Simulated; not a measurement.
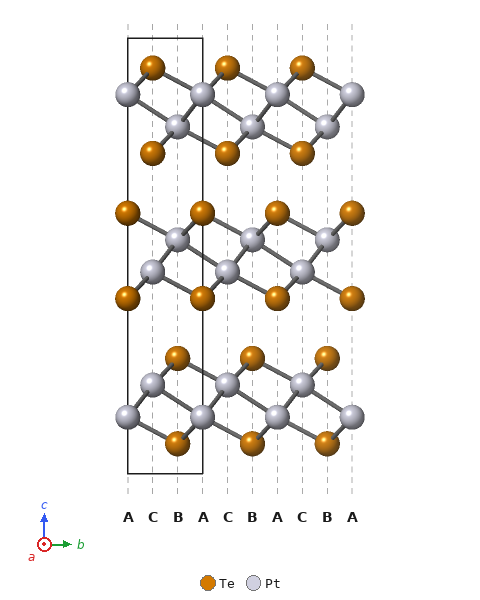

The picture looks along a close-packed row of the hexagonal mesh; c points upwards. The dashed lines mark the three columns A (0, 0), B (1/3, 2/3) and C (2/3, 1/3). The sequence starts with the first layer at or above the cell's origin.

The compound is TePt (space group R-3m, No. 166), taken as a calculation's input that goes back to an entry of the Crystallography Open Database (an earlier step may have relaxed or displaced it).

Q: List the layers of one repeat.

A: Te(B) – Pt(A) – Pt(C) – Te(B) – Te(A) – Pt(C) – Pt(B) – Te(A) – Te(C) – Pt(B) – Pt(A) – Te(C) (twelve layers in 19.98 Å).

The LDA single point behind this (4 atoms in its input) took 37 s (wall time) on one thread (processor not recorded). The program was a development build.
